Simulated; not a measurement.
## Electronic structure of WO3 in real space

The calculation's input:

```
crystal:
  lattice:
    - [7.4281844933, 0.0, 0.0]
    - [-3.7140922467, 6.4329964752, 0.0]
    - [0.0, 0.0, 3.694778967]
  atoms:
    - { symbol: W, position: [0.5, 0.0, 0.0] }
    - { symbol: W, position: [0.5, 0.5, 0.0] }
    - { symbol: W, position: [0.0, 0.5, 0.0] }
    - { symbol: O, position: [0.5, 0.0, 0.5] }
    - { symbol: O, position: [0.5, 0.5, 0.5] }
    - { symbol: O, position: [0.0, 0.5, 0.5] }
    - { symbol: O, position: [0.205815455, 0.4116309101, 0.0] }
    - { symbol: O, position: [0.794184545, 0.205815455, 0.0] }
    - { symbol: O, position: [0.5883690899, 0.794184545, 0.0] }
    - { symbol: O, position: [0.794184545, 0.5883690899, 0.0] }
    - { symbol: O, position: [0.205815455, 0.794184545, 0.0] }
    - { symbol: O, position: [0.4116309101, 0.205815455, 0.0] }
basis:
  ecutwfc: 520.0
kpoints:
  mp_grid: { grid: [6, 6, 8] }
hamiltonian:
  xc: lda
  pseudopotentials: { kind: paw, paw: { folder: soft_1 } }
scf:
  occupations: { method: gaussian, width: 0.05 }
output:
  forces: true
  stress: true
  eigenvalues: true
  write_density: true
  write_potential: true
  elf: true
  volumetric_format: npy
```

Command:

```sh
dft run input.yaml --threads 4 --pin off --max-ram 8192MiB --backend cpu --events-out ev --progress --plain --runs-dir out
```

Below, planes, directions and counts refer to the conventional cell (a = 7.43 Å, b = 7.43 Å, c = 3.69 Å, α = 90.00°, β = 90.00°, γ = 120.00°).

Space group P6/mmm; a point of a scan over the structure, not its minimum; changed on purpose from its base cell (shift of O7 along [1 2 0], its symmetry partners moved alike: -0.114 A in the relaxed cell; c/a of the conventional cell at fixed volume 0.4974); not relaxed (largest force 1.7 eV/Å); computed pressure about −5 GPa in this cell; PAW files of the earlier set (soft_1).

All numbers below come from DFT LDA, scalar-relativistic, plane waves, PAW.

In a PAW calculation such maps are meaningful between the atoms, not at the nuclei.

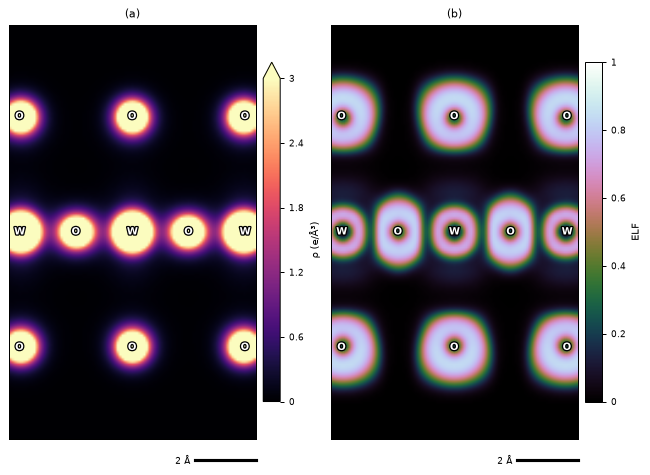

Figure 1. (a) valence pseudo-density; (b) ELF on the (110) plane of the conventional cell.

What do the fields say about this system?

Answer.
- The plane passes through W and O nuclei.
- W–O (1.85 Å): ρ is about 1.3 e/Å³ halfway; the ELF peaks at about 0.80 in the valence shell of O, 0.5 Å from its nucleus, and drops to about 0.25 between the two atoms.
- The density dies away to nearly zero in the voids.
- The features right at W lie inside the PAW spheres, where the map follows smoothed inner orbitals and isn't to be read closely.

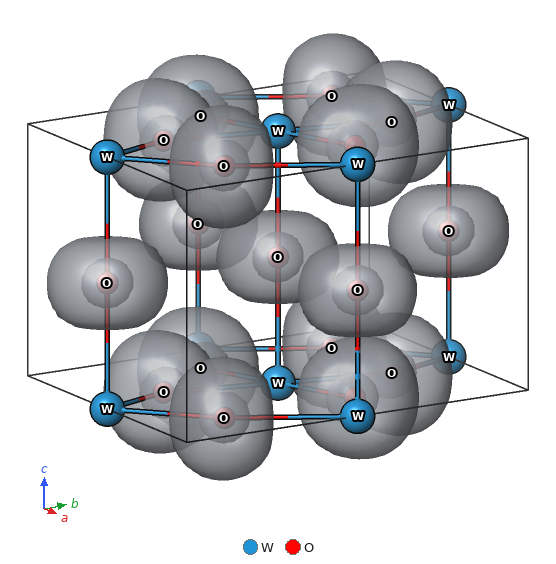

Figure 2. Isosurface of the ELF at 0.7 (grey), seen slightly off an axis. Only the valence region is drawn (cores and ρ < 0.01 e/Å³ removed). Sticks mark near contacts.

Identify the bonds, lone pairs and shells in this picture.

Answer. At this value the surface marks out nine regions wrapped around O (the valence shell of each), counted in one cell of 12 atoms. Regions shared between cells count once. Along the contacts the grid gives the following. W–O (1.94 Å): the ELF peaks at about 0.80 in the valence shell of O, 0.6 Å from its nucleus, and drops to about 0.25 between the two atoms.

Does the calculation make it a metal, or give it a gap?

Answer. It is gapped, with a Kohn–Sham gap of 0.59 eV on the k-point mesh, an upper bound to the gap of this method.

Timing: the LDA single point behind this (12 atoms in its input) took 11 s of wall time on 4 threads of Arm Neoverse V1, with a peak memory of 0.81 GiB. The host was shared with other jobs. The program was a development build.
